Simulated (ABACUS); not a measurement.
Run report: MoS$_{2}$, single-point calculation at one volume of an equation of state (part 2 of 2)

MoS$_{2}$ (R3m, 3 atoms in the cell); Kohn-Sham DFT of a periodic cell, PBEsol, PseudoDojo NC SR 0.4.1 PBEsol standard, no spin polarisation (ABACUS 3.10.1); cutoff 1102.06 eV, 10×10×10 k-mesh, fermi-dirac of 0.05 eV. The structure derives from an entry of the Crystallography Open Database. It belongs to a series of runs on one base structure; here: volume scaled by 1.02.

Geometry of the input (Å; fractional positions):
```
1.5905  0.9183  6.1907
-1.5905  0.9183  6.1907
0.0000  -1.8365  6.1907
Mo 0.0000  0.0000  0.0000
S  0.4170  0.4170  0.4170
S  0.2500  0.2500  0.2500
```

### Output, continued
```
----------------------------------------------------------

 PW ALGORITHM --------------- ION=   1  ELEC=   2--------------------------------

 Density error is 2.64186308875
                          Error Threshold = 0.00213173033909
----------------------------------------------------------
     Energy           Rydberg                 eV
----------------------------------------------------------
 E_KohnSham     -184.4088552918      -2509.0111936264
 E_Harris       -166.4690833979      -2264.9280750492
 E_Fermi        0.7200098837         9.7962370350
----------------------------------------------------------

 PW ALGORITHM --------------- ION=   1  ELEC=   3--------------------------------

 Density error is 0.077704887312
                          Error Threshold = 0.00213173033909
----------------------------------------------------------
     Energy           Rydberg                 eV
----------------------------------------------------------
 E_KohnSham     -184.8250290012      -2514.6735274321
 E_Harris       -187.9857989883      -2557.6780093231
 E_Fermi        0.8385554969         11.4091328468
----------------------------------------------------------

 PW ALGORITHM --------------- ION=   1  ELEC=   4--------------------------------

 Density error is 0.0022101633726
                          Error Threshold = 0.0002988649512
----------------------------------------------------------
     Energy           Rydberg                 eV
----------------------------------------------------------
 E_KohnSham     -184.8321668670      -2514.7706430773
 E_Harris       -185.2973701777      -2521.1000588316
 E_Fermi        0.8237395095         11.2075509971
----------------------------------------------------------

 PW ALGORITHM --------------- ION=   1  ELEC=   5--------------------------------

 Density error is 0.000422103843228
                          Error Threshold = 8.50062835616e-06
----------------------------------------------------------
     Energy           Rydberg                 eV
----------------------------------------------------------
 E_KohnSham     -184.8327491722      -2514.7785657469
 E_Harris       -184.5926789150      -2511.5122423291
 E_Fermi        0.8194786569         11.1495791226
----------------------------------------------------------

 PW ALGORITHM --------------- ION=   1  ELEC=   6--------------------------------

 Density error is 1.2065722943e-05
                          Error Threshold = 1.62347632011e-06
----------------------------------------------------------
     Energy           Rydberg                 eV
----------------------------------------------------------
 E_KohnSham     -184.8327902956      -2514.7791252591
 E_Harris       -184.7927323352      -2514.2341087473
 E_Fermi        0.8208750004         11.1685773507
----------------------------------------------------------

 PW ALGORITHM --------------- ION=   1  ELEC=   7--------------------------------

 Density error is 6.77567551276e-07
                          Error Threshold = 4.64066267039e-08
----------------------------------------------------------
     Energy           Rydberg                 eV
----------------------------------------------------------
 E_KohnSham     -184.8327934348      -2514.7791679704
 E_Harris       -184.8361889290      -2514.8253660386
 E_Fermi        0.8211254792         11.1719852901
----------------------------------------------------------

 PW ALGORITHM --------------- ION=   1  ELEC=   8--------------------------------

 Density error is 2.5500269934e-07
                          Error Threshold = 2.60602904337e-09
----------------------------------------------------------
     Energy           Rydberg                 eV
----------------------------------------------------------
 E_KohnSham     -184.8327935633      -2514.7791697183
 E_Harris       -184.8380180920      -2514.8502530780
 E_Fermi        0.8211524836         11.1723527040
----------------------------------------------------------

 PW ALGORITHM --------------- ION=   1  ELEC=   9--------------------------------

 Density error is 2.02092976685e-08
                          Error Threshold = 9.80779612845e-10
----------------------------------------------------------
     Energy           Rydberg                 eV
----------------------------------------------------------
 E_KohnSham     -184.8327935820      -2514.7791699729
 E_Harris       -184.8340522225      -2514.7962946550
 E_Fermi        0.8211433529         11.1722284737
----------------------------------------------------------

 PW ALGORITHM --------------- ION=   1  ELEC=  10--------------------------------

 Density error is 3.06205251754e-09
                          Error Threshold = 7.77280679559e-11
----------------------------------------------------------
     Energy           Rydberg                 eV
----------------------------------------------------------
 E_KohnSham     -184.8327935854      -2514.7791700194
 E_KS(sigma->0) -184.8327935380      -2514.7791693740
 E_Harris       -184.8321420093      -2514.7703048714
 E_band         -11.8275184506       -160.9216441285
 E_one_elec     -88.7500964294       -1207.5070094894
 E_Hartree      55.2170468671        751.2664641255
 E_xc           -33.1319379914       -450.7831424660
 E_Ewald        -118.1678059368      -1607.7554808986
 E_entropy(-TS) -0.0000000949        -0.0000012910
 E_descf        0.0000000000         0.0000000000
 E_exx          0.0000000000         0.0000000000
 E_Fermi        0.8211334119         11.1720932199
----------------------------------------------------------

 charge density convergence is achieved
 final etot is -2514.77917 eV
 EFERMI = 11.17209322 eV

 STATE ENERGY(eV) AND OCCUPATIONS    NSPIN == 1
 1/29 kpoint (Cartesian) = 0.0000 0.0000 0.0000 (4557 pws)
       1       -50.7319     0.00200000
       2       -24.9114     0.00200000
       3       -24.6921     0.00200000
       4       -24.6921     0.00200000
       5       -4.22266     0.00200000
       6       -2.54482     0.00200000
       7        3.84632     0.00200000
       8        7.35972     0.00200000
       9        7.35972     0.00200000
      10        8.47083     0.00200000
      11        8.47083     0.00200000
      12        9.52477     0.00200000
      13        9.61891     0.00200000
      14        12.7523    3.76543e-17
      15        12.7523    3.76543e-17
      16        13.1577    1.13378e-20
      17        13.1577    1.13378e-20

 2/29 kpoint (Cartesian) = 0.031437 0.018150 0.0053844 (4521 pws)
       1       -50.7283      0.0120000
       2       -24.9041      0.0120000
       3       -24.7295      0.0120000
       4       -24.7006      0.0120000
       5       -4.07070      0.0120000
       6       -2.49735      0.0120000
       7        4.02327      0.0120000
       8        7.03921      0.0120000
       9        7.51724      0.0120000
      10        7.96197      0.0120000
      11        8.23706      0.0120000
      12        9.52873      0.0120000
      13        9.77374      0.0120000
      14        12.6431    2.00443e-15
      15        12.7073    5.54894e-16
      16        12.9582    3.67364e-18
      17        13.0426    6.80078e-19

 3/29 kpoint (Cartesian) = 0.062875 0.036301 0.010769 (4532 pws)
       1       -50.7187      0.0120000
       2       -24.8849      0.0120000
       3       -24.8263      0.0120000
       4       -24.7227      0.0120000
       5       -3.64783      0.0120000
       6       -2.36517      0.0120000
       7        4.44021      0.0120000
       8        6.37307      0.0120000
       9        7.08822      0.0120000
      10        7.73016      0.0120000
      11        7.94663      0.0120000
      12        9.34253      0.0120000
      13        9.51754      0.0120000
      14        12.0415    3.36756e-10
      15        12.6561    1.54504e-15
      16        12.9733    2.71634e-18
      17        13.5104    5.87589e-23

 4/29 kpoint (Cartesian) = 0.094312 0.054451 0.016153 (4511 pws)
       1       -50.7069      0.0120000
       2       -24.9439      0.0120000
       3       -24.8610      0.0120000
       4       -24.7499      0.0120000
       5       -3.05790      0.0120000
       6       -2.18345      0.0120000
       7        4.62107      0.0120000
       8        5.89820      0.0120000
       9        6.26625      0.0120000
      10        7.23473      0.0120000
      11        8.49881      0.0120000
      12        8.86842      0.0120000
      13        9.06980      0.0120000
      14        12.0481    2.95377e-10
      15        12.3795    3.90779e-13
      16        13.5904    1.18617e-23
      17        13.9207    1.60502e-26

 5/29 kpoint (Cartesian) = 0.12575 0.072601 0.021538 (4496 pws)
       1       -50.6972      0.0120000
       2       -25.0375      0.0120000
       3       -24.8416      0.0120000
       4       -24.7718      0.0120000
       5       -2.49614      0.0120000
       6       -2.01978      0.0120000
       7        4.29994      0.0120000
       8        5.46922      0.0120000
       9        5.90294      0.0120000
      10        6.89597      0.0120000
      11        8.54726      0.0120000
      12        8.95073      0.0120000
      13        9.08054      0.0120000
      14        12.2898    2.34795e-12
      15        12.4509    9.36328e-14
      16        14.0242    2.02377e-27
      17        14.1297    2.45288e-28

 6/29 kpoint (Cartesian) = 0.15719 0.090752 0.026922 (4498 pws)
       1       -50.6936     0.00600000
       2       -25.0728     0.00600000
       3       -24.8342     0.00600000
       4       -24.7801     0.00600000
       5       -2.24877     0.00600000
       6       -1.95545     0.00600000
       7        4.09824     0.00600000
       8        5.24071     0.00600000
       9        5.78329     0.00600000
      10        6.77735     0.00600000
      11        8.44864     0.00600000
      12        9.11727     0.00600000
      13        9.28797     0.00600000
      14        12.3007    9.44115e-13
      15        12.7194    2.17799e-16
      16        14.1455    8.95067e-29
      17        14.1867    3.92442e-29

[... levels at 23 further k points ...]

------------------------------------------------------------------------------------------
 TOTAL-FORCE (eV/Angstrom)
------------------------------------------------------------------------------------------
                       Mo1         0.0000000000         0.0000000000         0.0827756260
                        S1         0.0000000000         0.0000000000        -0.1421499691
                        S2         0.0000000000         0.0000000000         0.0593743431
------------------------------------------------------------------------------------------

----------------------------------------------------------------
 TOTAL-STRESS (KBAR)
----------------------------------------------------------------
       -34.2787557806         0.0000000000        -0.0000000000
        -0.0000000000       -34.2787557823         0.0000000002
        -0.0000000000         0.0000000002        -8.1461363232
----------------------------------------------------------------
 TOTAL-PRESSURE: -25.567883 KBAR

 --------------------------------------------
 !FINAL_ETOT_IS -2514.7791700194375153 eV
 --------------------------------------------
```

### Standard output
```
ABACUS v3.10.1

               Atomic-orbital Based Ab-initio Computation at UStc

%%%%%%%%%%%%%%%%%%%%%%%%%%%%%%%%%%%%%%%%%%%%%%%%%%%%%%%%%%%%%%%%%%%%%%%%%%%%%%%%%%%%%%%%%%%%%%%%%%%%%%%%%
 Warning: the number of valence electrons in pseudopotential > 6 for Mo: [Kr] 4d5 5s1
 Pseudopotentials with additional electrons can yield (more) accurate outcomes, but may be less efficient.
 If you're confident that your chosen pseudopotential is appropriate, you can safely ignore this warning.
%%%%%%%%%%%%%%%%%%%%%%%%%%%%%%%%%%%%%%%%%%%%%%%%%%%%%%%%%%%%%%%%%%%%%%%%%%%%%%%%%%%%%%%%%%%%%%%%%%%%%%%%%

 UNIFORM GRID DIM        : 72 * 72 * 72
 UNIFORM GRID DIM(BIG)   : 72 * 72 * 72
 ---------------------------------------------------------
 Self-consistent calculations for electrons
 ---------------------------------------------------------
 SPIN    KPOINTS         PROCESSORS  THREADS
 1       116             4           4
 ---------------------------------------------------------
 Use plane wave basis
 ---------------------------------------------------------
 ELEMENT NATOM       XC
 Mo      1
 S       2
 ---------------------------------------------------------
 Initial plane wave basis and FFT box
 ---------------------------------------------------------
 -------------------------------------------
 SELF-CONSISTENT :
 -------------------------------------------
 START CHARGE      : atomic
 ITER       ETOT/eV          EDIFF/eV         DRHO
 DA1     -2.51120978e+03   0.00000000e+00   5.5425e-01
 DA2     -2.50901119e+03   2.19858636e+00   2.6419e+00
 DA3     -2.51467353e+03  -5.66233381e+00   7.7705e-02
 DA4     -2.51477064e+03  -9.71156453e-02   2.2102e-03
 DA5     -2.51477857e+03  -7.92266958e-03   4.2210e-04
 DA6     -2.51477913e+03  -5.59512213e-04   1.2066e-05
 DA7     -2.51477917e+03  -4.27112582e-05   6.7757e-07
 DA8     -2.51477917e+03  -1.74785624e-06   2.5500e-07
 DA9     -2.51477917e+03  -2.54650157e-07   2.0209e-08
 DA10    -2.51477917e+03  -4.65363006e-08   3.0621e-09
----------------------------------------------------------------
 TOTAL-STRESS (KBAR)
----------------------------------------------------------------
       -34.2787557806         0.0000000000        -0.0000000000
        -0.0000000000       -34.2787557823         0.0000000002
        -0.0000000000         0.0000000002        -8.1461363232
----------------------------------------------------------------
 TOTAL-PRESSURE: -25.567883 KBAR
```

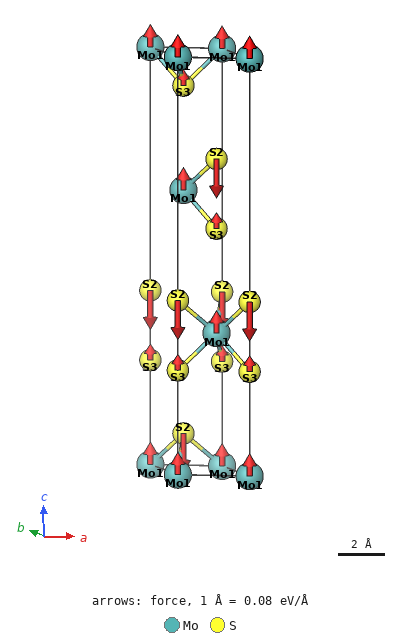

**Figure 1.** Forces on the atoms as red arrows (ball-and-stick view of the cell 3 times as large as that of the calculation, set on its symmetry axes, seen slightly off an axis; atoms are numbered from 1 in the order of the input). The largest act on S2 (0.14 eV/Å); Mo1 (0.08 eV/Å); S3 (0.06 eV/Å). The geometry is not a stationary point of this energy.
